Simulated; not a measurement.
Cell and atoms:

```
Co Si
1.0
     4.88989    0.00000    0.00000
    -2.44494    4.23477    0.00000
     0.00000    0.00000    3.90378
Co Si
6 2
Cartesian
  0.0000 1.4100 2.9278
  1.2239 3.5298 2.9278
  -1.2239 3.5298 2.9278
  2.4449 2.8248 0.9759
  1.2211 0.7050 0.9759
  3.6688 0.7050 0.9759
  2.4449 1.4116 2.9278
  0.0000 2.8232 0.9759
```

Say what kind of structure these coordinates give.

Answer. The stoichiometry is Co3Si. The atoms follow space group P6_3/mmc (No. 194); the Bravais lattice is primitive hexagonal. Cell content: 6 Co, 2 Si, that is 2 formula units. Co is linked to eight Co and four Si in an anticuboctahedral arrangement (2.41 to 2.45 Å to Co, 2.41 to 2.44 Å to Si). The neighbours of Si are twelve Co in an anticuboctahedral arrangement at 2.41 to 2.44 Å. The bonds build a three-dimensional framework.

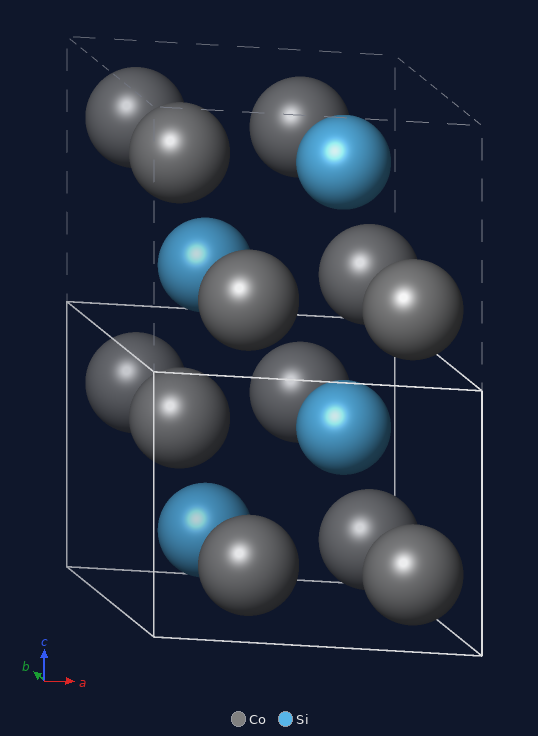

The image is a spheres-only drawing of a crystal, viewed slightly off an axis. The solid box is one conventional unit cell, and 1×1×2 cells are shown.

The model was built from a structure listed in the Materials Project. The final geometry of a relaxation with DFT PBEsol, scalar-relativistic, plane waves, PAW is shown.

The PBEsol cell relaxation behind this (8 atoms in its input) took 7.5 min on 2 threads of AMD EPYC 9R45 (Zen 5), with a peak memory of 2.7 GiB. The command was `dft run input.yaml --threads 2 --pin off --max-ram 5120MiB --backend cpu --events-out ev --progress --plain --runs-dir out`. The host was shared, and the program was a development build.
